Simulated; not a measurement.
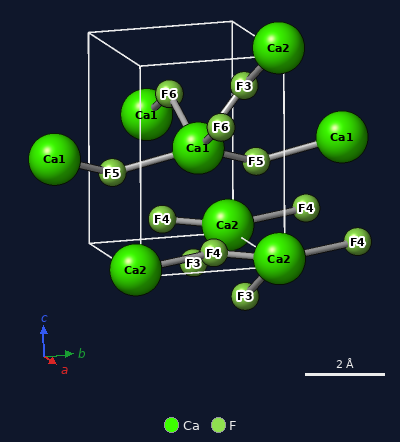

*The input geometry (ball-and-stick view of the cell of the calculation, set on other vectors, seen slightly off an axis; bonded neighbours outside the cell are drawn too; atoms are numbered from 1 in the order of the input).*

**Single-point calculation, with input and output: CaF2**

The run: single-point calculation of CaF2 (6 atoms in the cell). Method and program: DFT PBE, scalar-relativistic, plane waves, PAW, no spin polarisation.

The structure derives from an entry of the Crystallography Open Database. It belongs to a series of runs on one base structure; here: all atoms moved at random, sigma 0.4 A a component, cell strained at random, sigma 0.01. Figures and captions count atoms from 1; the log counts them from 0 in places.

## What the program printed
```
Engine: dft, aarch64-unknown-linux-gnu
Pseudopotentials: kind: paw
Pseudopotential: Ca, paw, valence charge 10, recommended cutoff 420 eV (normal), Ca.paw
Pseudopotential: F, paw, valence charge 7, recommended cutoff 420 eV (normal), F.paw
Functional definition: PBE
  parameter kappa = 0.804
  parameter beta = 0.06672455060314922
  exchange = pbe_x(kappa = kappa, mu = beta*pi^2/3)
  correlation = pbe_c(beta = beta)
Crystal: 6 atoms, lattice volume = 84.107 Å³
Basis set: ecut = 420 eV, 1673 PW (Γ), exchange–correlation on 54×54×80 points (8 copies of the dense FFT grid, shifted against one another)
Bands: 30, of which v1, the nominal top of the filled ones, is band 24 counted from 1 (23 counted from 0)
Symmetry: 1 space group operations
Space group: P1 (ITA 1), of the structure as read, at distance tolerance 4.4e-5 Å
k-points: 76 of 144 (time reversal used)
Non-local potential: Ca, projectors of the file, l = 0: 3, l = 1: 2, l = 2: 2
Non-local potential: F, projectors of the file, l = 0: 2, l = 1: 2, l = 2: 1
PAW form: soft (Blöchl's): semilocal exchange-correlation on the pseudo side does not see the compensation charge
PAW one-centre angular grid: Ca, 110 points (default); XC on 64 Gauss nodes
PAW one-centre angular grid: F, 110 points (default); XC on 64 Gauss nodes
Initial density: superposition of atomic densities (neutral atoms: chi_scale 0, normalization atom), corrected by the library's trained network
Initial wavefunctions: pseudopotential atomic-orbital guess
Functional: x = pbe(κ = 0.804, μ = 0.2195149727645171), c = pbe(β = 0.06672455060314922)
SCF iter   1: F=—  HF=-6874.291514 eV  |F-HF|=—  |Δ(HF+E_count)|=         —  Δρ=2.79e-3  dr2=4.89e-3  ethr=1.77e-3  ⟨swp⟩=7.8  Hψ=11825  notcnv=0
preconditioner: auto → Resta (q_TF=auto, 2.485 Å⁻¹)  ε∞=3.3  [insulator: Δε(μ)=5.351 eV  Ē_g=17.818 eV  σ=0.050 eV  W_gap=1.00  n_scr=20 (ndim 8)  ℏωp=26.9 eV  f_vac=0.158  D(μ)=0.00/eV (n_scr^D=0)  ε∞_Penn≈3.3]
SCF iter   2: F=—  HF=-6874.293374 eV  |F-HF|=—  |Δ(HF+E_count)|=   1.86e-3  Δρ=1.74e-3  dr2=1.67e-3  ethr=1.02e-5  ⟨swp⟩=2.0  Hψ=4502  notcnv=0
SCF iter   3: F=—  HF=-6874.293490 eV  |F-HF|=—  |Δ(HF+E_count)|=   1.15e-4  Δρ=7.48e-4  dr2=4.12e-4  ethr=3.47e-6  ⟨swp⟩=2.0  Hψ=3657  notcnv=0
SCF iter   4: F=—  HF=-6874.293588 eV  |F-HF|=—  |Δ(HF+E_count)|=   9.79e-5  Δρ=2.10e-4  dr2=3.96e-5  ethr=8.59e-7  ⟨swp⟩=2.0  Hψ=3055  notcnv=0
SCF iter   5: F=—  HF=-6874.293663 eV  |F-HF|=—  |Δ(HF+E_count)|=   7.58e-5  Δρ=1.07e-4  dr2=7.41e-6  ethr=8.26e-8  ⟨swp⟩=2.0  Hψ=2995  notcnv=0
SCF iter   6: F=—  HF=-6874.293666 eV  |F-HF|=—  |Δ(HF+E_count)|=   2.93e-6  Δρ=6.41e-5  dr2=2.17e-6  ethr=1.54e-8  ⟨swp⟩=2.1  Hψ=3744  notcnv=0
SCF iter   7: F=-6874.293666 eV  HF=-6874.293666 eV  |F-HF|=4.14e-8  |Δ(HF+E_count)|=   3.29e-7  Δρ=1.07e-5  dr2=8.45e-8  ethr=2.08e-10  ⟨swp⟩=11.1  Hψ=16742  notcnv=0
SCF 1 converged in 7 iterations: F = -6874.293666 eV  dr2 = 8.45e-8
  greatest PAW one-centre occupation: 0.996 electrons in one spin orbital (limit 2), on the Ca atom at site 0 (counted from 0), in its partial waves of l = 0
SCF converged after 7 iterations
Free energy (F): -6874.293666 eV
Harris-Foulkes:  -6874.293666 eV  (|F-HF|=4.14e-8)
Internal energy: -6874.293666 eV  (E = F + TS)
E sigma→0 (E₀):  -6874.293666 eV
Fermi energy:    6.489387 eV
--- Per-component energies (eV) ---
  E_band       = -379.239035
  E_kinetic    = 1406.148682
  E_local      = -4042.478561  (includes V_loc(G=0)·N_el)
  E_nonlocal   = 424.194973
  E_hartree    = 1495.544542
  E_xc         = -601.207980
  E_vxc        = -761.566243  (∫ρ·V_xc dr)
  E_paw        = -2521.759247  (= ΣΔE_a)
  E_vpaw       = -396.645376  (= ΣTr[D̂ρ^β])
  E_aug_tail   = 0.008328  (compensation charges beyond the density's cutoff)
  E_ewald      = -3034.744403
  E_smearing   = -0.000000  (= −TS)
  E_closure    = 0.000000  (closes the sum)
  Σ components = -6874.293666   (vs F -6874.293666, Δ=0.00e0)
--- Forces (eV/Å), atoms counted from 1 ---
  atom   1  Ca    -1.06083312     4.07914533     0.65136974
  atom   2  Ca    -2.28156920    -9.12692768    -3.86358185
  atom   3  F      3.20026378    -1.10482917    -2.71028236
  atom   4  F      4.09922712     9.25119369     4.92264452
  atom   5  F     -3.55838077    -1.03705571    -2.47927383
  atom   6  F     -0.39875958    -2.06156269     3.47917482
  max |Σ_I F_I| component: 5.18e-5 eV/Å
--- Stress (GPa, compression-positive) ---
       19.091319      -0.095309       8.062025
       -0.095313      35.996816      13.114706
        8.062023      13.114707      27.014574
  P = ⅓ Tr σ = 27.3676 GPa (273.676 kbar)
--- Band table (eV; the first three rows and the last of 76) ---
  k-point 0: bands = ["-32.9806", "-31.9914", "-18.8824", "-17.2228", "-16.9537", "-15.9629", "-13.9018", "-13.7658", "-13.1158", "-13.0807", "-12.7423", "-12.2978", "0.1392", "0.3413", "1.1191", "1.5802", "1.6470", "1.7305", "1.8208", "2.1575", "2.9356", "3.1087", "3.4870", "3.7784", "9.1945", "11.0122", "11.9801", "12.9131", "13.4177", "13.5245"]
  k-point 1: bands = ["-32.9803", "-31.9918", "-18.8886", "-17.2177", "-16.9554", "-15.9489", "-13.9003", "-13.7838", "-13.1502", "-13.0606", "-12.7154", "-12.3062", "0.1413", "0.4644", "1.1320", "1.5062", "1.6276", "1.7848", "1.8914", "2.1521", "2.8794", "2.9832", "3.4406", "3.6955", "9.6530", "11.1119", "12.0237", "12.8443", "13.1488", "13.4378"]
  k-point 2: bands = ["-32.9799", "-31.9922", "-18.8947", "-17.2133", "-16.9562", "-15.9352", "-13.8955", "-13.8060", "-13.1722", "-13.0490", "-12.6919", "-12.3148", "0.1632", "0.5488", "1.1892", "1.5046", "1.5685", "1.8393", "1.9412", "2.1658", "2.6558", "2.9113", "3.4113", "3.6614", "10.3306", "11.1095", "12.0496", "12.4899", "12.8340", "13.2729"]
  k-point 75: bands = ["-32.9458", "-31.9565", "-19.3845", "-17.6390", "-16.9594", "-16.3479", "-13.9274", "-13.7411", "-12.8527", "-12.2102", "-12.1040", "-12.0782", "0.1117", "0.3687", "0.8507", "0.9386", "1.2449", "1.4411", "1.8117", "2.1776", "2.8794", "3.0797", "3.4966", "3.7602", "11.1250", "11.5305", "12.1057", "12.4970", "13.0960", "13.1755"]
```

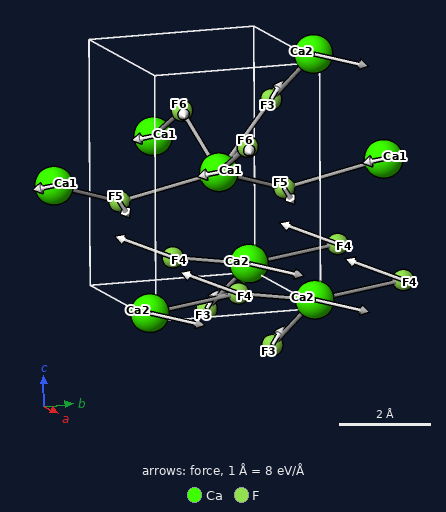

*Forces on the atoms as white arrows (ball-and-stick view of the cell of the calculation, set on other vectors, seen slightly off an axis; bonded neighbours outside the cell are drawn too; atoms are numbered from 1 in the order of the input).*

The largest act on F4 (11.25 eV/Å); Ca2 (10.17 eV/Å); F5 (4.46 eV/Å); F3 (4.34 eV/Å), among others. The geometry is not a stationary point of this energy.

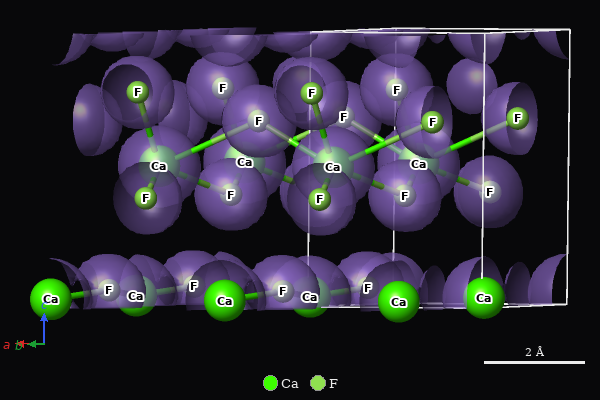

*Isosurface of the valence pseudo-density at 1 e/Å³ (purple), seen at an oblique angle. Sticks mark near contacts. The outline is the cell set on symmetry axes.*

At this value the density breaks into separate islands; it holds about 75 % of the electrons treated as valence (semicore included). It is pinched off along the Ca–F (1.90 Å) contacts. On the grid the lowest density along these lines, outside the cores, is 1.3 e/Å³ (Ca–F, 1.69 Å) and 0.75 e/Å³ (Ca–F, 1.90 Å). In a PAW calculation such maps are meaningful between the atoms, not at the nuclei.

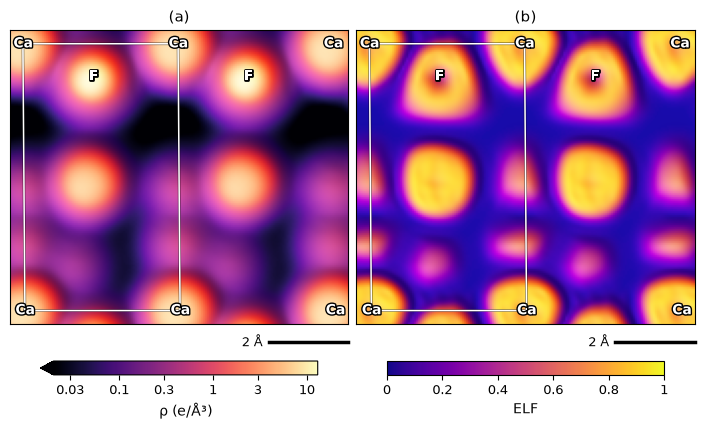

*(a) valence charge density (pseudo); (b) ELF on the (101̄) plane of the conventional cell.*

Atoms in the plane: Ca and F. Away from the nuclei the density in this plane falls to 0.01 e/Å³ at its lowest. The strong features right at Ca lie inside the PAW spheres (semicore, d or f shells) and say nothing about bonding.

This output came from the following input.

## Input file
```yaml
crystal:
  lattice:
    - [-0.0131522766, -2.758671742, -2.7680875436]
    - [0.0247167656, 2.7497727781, -2.7591885797]
    - [5.5251908047, 0.0378690422, -0.0115644891]
  atoms:
    - { symbol: Ca, position: [0.54782466, 0.4063329888, 0.5172096589] }
    - { symbol: Ca, position: [-0.0382515077, -0.0058191829, 0.0365081162] }
    - { symbol: F, position: [-0.1184459981, 0.4411307001, 0.7907592383] }
    - { symbol: F, position: [0.5534759573, 0.1286249242, 0.0645947882] }
    - { symbol: F, position: [1.0023460906, 0.5531944489, 0.4069662311] }
    - { symbol: F, position: [0.553050798, -0.023463879, 0.6839619673] }
basis:
  ecutwfc: 420
kpoints:
  mp_grid: { grid: [6, 6, 4] }
hamiltonian:
  xc: pbe
scf:
  occupations: { method: gaussian, width: 0.05 }
output:
  forces: true
  stress: true
  eigenvalues: true
  write_density: true
  write_potential: true
  elf: true
  volumetric_format: npy
```

Run as:
```bash
dft run input.yaml --threads 1 --pin off --max-ram 2560MiB --backend cpu --events-out ev --progress --plain --runs-dir out
```

## Key numbers

```csv
quantity,value
outcome,converged
space group (tolerance 0.01 Å),P1 (1)
electrons treated,48
free energy,−6874.2937 eV
Fermi energy,6.489 eV
gap on the k-point mesh,5.41 eV
pressure,27.37 GPa
largest force (length of the vector),11.253 eV/Å
hardware,"1 thread of Arm Neoverse V1, 24 GiB of memory available, shared host"
wall time,26 s
peak memory,0.38 GiB
```
